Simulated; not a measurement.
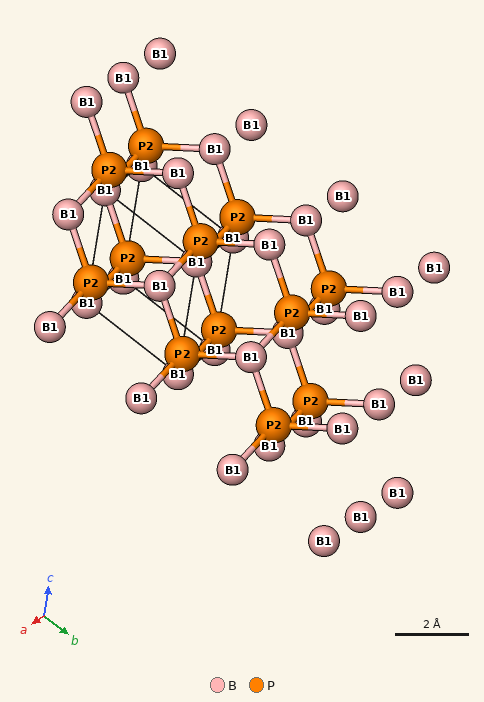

The input geometry of run 1 (ball-and-stick view of the reduced cell, repeated 2 × 3 × 2, seen slightly off an axis; atoms are numbered from 1 in the order of the input).

**BP: a changed input and its effect**

System: BP (I-4m2, 2 atoms in the cell).
Method of run 1: DFT, r2SCAN, plane waves, PAW, no spin polarisation.

The structure derives from an entry of the Crystallography Open Database. The geometry comes from this level: r2SCAN (a point of a series of strains). Text and figures count atoms from 1; the logs count them from 0 in places.

**Input file, run 1**
```yaml
crystal:
  lattice:
    - [0.0, 2.2683155501, 2.3259307651]
    - [2.2683155501, 0.0, 2.3259307651]
    - [2.2683155501, 2.2683155501, 0.0]
  atoms:
    - { symbol: B, position: [0.0, 0.0, 0.0] }
    - { symbol: P, position: [0.25, 0.25, 0.25] }
kpoints:
  mp_grid: { grid: [10, 10, 10] }
  band_path:
    path:
      - [0.0, 0.0, 0.0]
      - [-0.5, -0.5, 0.0]
      - [-0.375, -0.375, 0.25]
      - [-0.375, 0.0, 0.375]
      - [0.0, 0.0, 0.5]
      - [-0.5, -0.25, 0.25]
      - [0.0, 0.408854, 0.408854]
    npoints: 1
hamiltonian:
  xc: r2scan
scf:
  occupations: { method: fixed }
  n_extra_bands: 4
output:
  forces: true
  stress: true
  eigenvalues: true
  write_density: true
  write_potential: true
  elf: true
  volumetric_format: npy
```

Launched with:
```bash
dft run input.yaml --threads 4 --pin off --max-ram 3686MiB --backend cpu --events-out ev --progress --plain --runs-dir out
```

Hardware: 4 threads of Arm Neoverse N1, 16 GiB of memory available, shared host.

**Output, shortened to warnings, some set-up lines, iterations and results (run 1)**
```
Basis set: ecut = 500 eV, 609 PW (Γ), exchange–correlation on 96×96×96 points (64 copies of the dense FFT grid, shifted against one another)
Symmetry: 8 space group operations
k-points: 102 of 1000 (time reversal used)
Initial density: superposition of atomic densities (neutral atoms: chi_scale 0, normalization atom), corrected by the library's trained network
[...]
SCF iter   1: F=—  HF=-916.636158 eV  |F-HF|=—  |Δ(HF+E_count)|=         —  Δρ=4.44e-3  dr2=2.45e-3  dr2_τ=1.22e-1  ethr=1.77e-3  ⟨swp⟩=5.1  Hψ=6011  notcnv=0  defer=191
SCF iter   2: F=—  HF=-916.670361 eV  |F-HF|=—  |Δ(HF+E_count)|=   3.42e-2  Δρ=2.89e-3  dr2=9.42e-4  dr2_τ=4.05e-5  ethr=3.06e-5  ⟨swp⟩=3.0  Hψ=2419  notcnv=0  defer=204
SCF iter   3: F=—  HF=-916.670500 eV  |F-HF|=—  |Δ(HF+E_count)|=   1.39e-4  Δρ=8.70e-4  dr2=2.24e-4  dr2_τ=1.51e-5  ethr=1.18e-5  ⟨swp⟩=3.0  Hψ=1430  notcnv=0  defer=203
SCF iter   4: F=—  HF=-916.670436 eV  |F-HF|=—  |Δ(HF+E_count)|=   6.43e-5  Δρ=2.55e-4  dr2=8.72e-6  dr2_τ=5.66e-7  ethr=2.80e-6  ⟨swp⟩=2.5  Hψ=1251  notcnv=0  defer=201
SCF iter   5: F=—  HF=-916.670436 eV  |F-HF|=—  |Δ(HF+E_count)|=   3.15e-7  Δρ=4.58e-5  dr2=2.25e-7  dr2_τ=2.54e-8  ethr=1.09e-7  ⟨swp⟩=2.2  Hψ=1220  notcnv=0  defer=183
SCF iter   6: F=-916.670436 eV  HF=-916.670436 eV  |F-HF|=4.94e-9  |Δ(HF+E_count)|=   4.71e-8  Δρ=6.69e-6  dr2=4.42e-9  dr2_τ=3.71e-10  ethr=1.25e-9  ⟨swp⟩=12.6  Hψ=6770  …
SCF 1 converged in 6 iterations: F = -916.670436 eV  dr2 = 4.42e-9
NSCF: frozen V_eff on 7 k-points
SCF converged after 6 iterations
Free energy (F): -916.670436 eV
Harris-Foulkes:  -916.670436 eV  (|F-HF|=4.94e-9)
Internal energy: -916.670436 eV  (E = F + TS)
E sigma→0 (E₀):  -916.670436 eV
Fermi energy:    8.994933 eV
--- Per-component energies (eV) ---
  E_band       = 17.240791
  E_kinetic    = 120.212565
  E_local      = -68.442187  (includes V_loc(G=0)·N_el)
  E_nonlocal   = 44.000885
  E_hartree    = 17.323187
  E_xc         = -90.668634
  E_vxc        = -107.518622  (∫ρ·V_xc dr)
  E_paw        = -655.762931  (= ΣΔE_a)
  E_vpaw       = -10.566805  (= ΣTr[D̂ρ^β])
  E_aug_tail   = -0.000001  (compensation charges beyond the density's cutoff)
  E_vtau       = 4.908646  (kinetic-family band-sum trace: ∫τ·v_τ [+ j·A + Jᵃ·Aᵃ] dr)
  E_ewald      = -283.224035
  E_core_change = -0.109284  (= ΣΔE_core)
  E_smearing   = -0.000000  (= −TS)
  E_closure    = 0.000000  (closes the sum)
  Σ components = -916.670436   (vs F -916.670436, Δ=0.00e0)
--- Forces (eV/Å), atoms counted from 1 ---
  atom   1  B      0.00000000     0.00000000    -0.00000000
  atom   2  P     -0.00000000    -0.00000000    -0.00000000
  max |Σ_I F_I| component: 2.36e-16 eV/Å
--- Stress (GPa, compression-positive) ---
       -1.636638       0.000000      -0.000000
        0.000000      -1.636638       0.000000
       -0.000000       0.000000      -8.927536
  P = ⅓ Tr σ = -4.0669 GPa (-40.669 kbar)
```

For run 2 the input was changed thus:
```diff
-  xc: r2scan
+  xc: pbe
-  occupations: { method: fixed }
+  occupations: { method: fermi_dirac, width: 0.02 }
-  write_density: true
-  write_potential: true
-  elf: true
-  volumetric_format: npy
```

What does this change do to the results?

The total energies belong to different methods, so their difference says nothing on which is more stable or more accurate. The gap on the mesh goes from 1.25 to 1.09 eV. The pressure goes from −4.07 to −2.72 GPa. The functional changes from r2SCAN to PBE. The number of SCF iterations is the same. The default cutoff goes from 500 to 420 eV with the change. The plane waves at Γ go from 609 to 475.

**Output, shortened to warnings, some set-up lines, iterations and results (run 2)**
```
Basis set: ecut = 420 eV, 475 PW (Γ), exchange–correlation on 48×48×48 points (8 copies of the dense FFT grid, shifted against one another)
Symmetry: 8 space group operations
k-points: 102 of 1000 (time reversal used)
Initial density: superposition of atomic densities (neutral atoms: chi_scale 0, normalization atom), corrected by the library's trained network
[...]
SCF iter   1: F=—  HF=-912.435010 eV  |F-HF|=—  |Δ(HF+E_count)|=         —  Δρ=1.52e-3  dr2=5.19e-4  ethr=1.77e-3  ⟨swp⟩=6.2  Hψ=7682  notcnv=0
SCF iter   2: F=—  HF=-912.435109 eV  |F-HF|=—  |Δ(HF+E_count)|=   9.87e-5  Δρ=8.75e-4  dr2=1.87e-4  ethr=6.48e-6  ⟨swp⟩=2.1  Hψ=2144  notcnv=0
SCF iter   3: F=—  HF=-912.435069 eV  |F-HF|=—  |Δ(HF+E_count)|=   3.97e-5  Δρ=4.02e-4  dr2=1.90e-5  ethr=2.34e-6  ⟨swp⟩=2.0  Hψ=1149  notcnv=0
SCF iter   4: F=—  HF=-912.435090 eV  |F-HF|=—  |Δ(HF+E_count)|=   2.06e-5  Δρ=1.41e-4  dr2=6.10e-6  ethr=2.38e-7  ⟨swp⟩=2.0  Hψ=1221  notcnv=0
SCF iter   5: F=—  HF=-912.435088 eV  |F-HF|=—  |Δ(HF+E_count)|=   1.53e-6  Δρ=4.49e-5  dr2=6.25e-7  ethr=7.62e-8  ⟨swp⟩=2.0  Hψ=1106  notcnv=0
SCF iter   6: F=-912.435088 eV  HF=-912.435088 eV  |F-HF|=3.52e-8  |Δ(HF+E_count)|=   1.63e-7  Δρ=1.25e-5  dr2=4.85e-8  ethr=1.25e-9  ⟨swp⟩=4.0  Hψ=4646  notcnv=0
SCF 1 converged in 6 iterations: F = -912.435088 eV  dr2 = 4.85e-8
NSCF: frozen V_eff on 7 k-points
SCF converged after 6 iterations
Free energy (F): -912.435088 eV
Harris-Foulkes:  -912.435088 eV  (|F-HF|=3.52e-8)
Internal energy: -912.435088 eV  (E = F + TS)
E sigma→0 (E₀):  -912.435088 eV
Fermi energy:    9.559133 eV
--- Per-component energies (eV) ---
  E_band       = 20.326578
  E_kinetic    = 120.498112
  E_local      = -69.573190  (includes V_loc(G=0)·N_el)
  E_nonlocal   = 44.875313
  E_hartree    = 17.341097
  E_xc         = -94.451275
  E_vxc        = -100.000727  (∫ρ·V_xc dr)
  E_paw        = -647.901110  (= ΣΔE_a)
  E_vpaw       = -10.155426  (= ΣTr[D̂ρ^β])
  E_aug_tail   = 0.000000  (compensation charges beyond the density's cutoff)
  E_ewald      = -283.224035
  E_smearing   = -0.000000  (= −TS)
  E_closure    = -0.000000  (closes the sum)
  Σ components = -912.435088   (vs F -912.435088, Δ=0.00e0)
--- Forces (eV/Å), atoms counted from 1 ---
  atom   1  B      0.00000000     0.00000000    -0.00000000
  atom   2  P     -0.00000000     0.00000000     0.00000000
  max |Σ_I F_I| component: 2.50e-16 eV/Å
--- Stress (GPa, compression-positive) ---
       -0.449536       0.000000       0.000000
        0.000000      -0.449536       0.000000
        0.000000       0.000000      -7.246587
  P = ⅓ Tr σ = -2.7152 GPa (-27.152 kbar)
```

**The two runs side by side**

| quantity | run 1 | run 2 |
| --- | --- | --- |
| outcome | converged | converged |
| free energy per atom (eV) | −458.3352 | −456.2175 |
| gap on the mesh (eV) | 1.25 | 1.09 |
| pressure (GPa) | −4.07 | −2.72 |
| largest force (eV/Å) | 0.000 | 0.000 |
| SCF iterations | 6 | 6 |
| irreducible k-points | 102 | 102 |
| plane waves at Γ | 609 | 475 |
| wall time (shared host) | 2.9 s | 1.5 s |
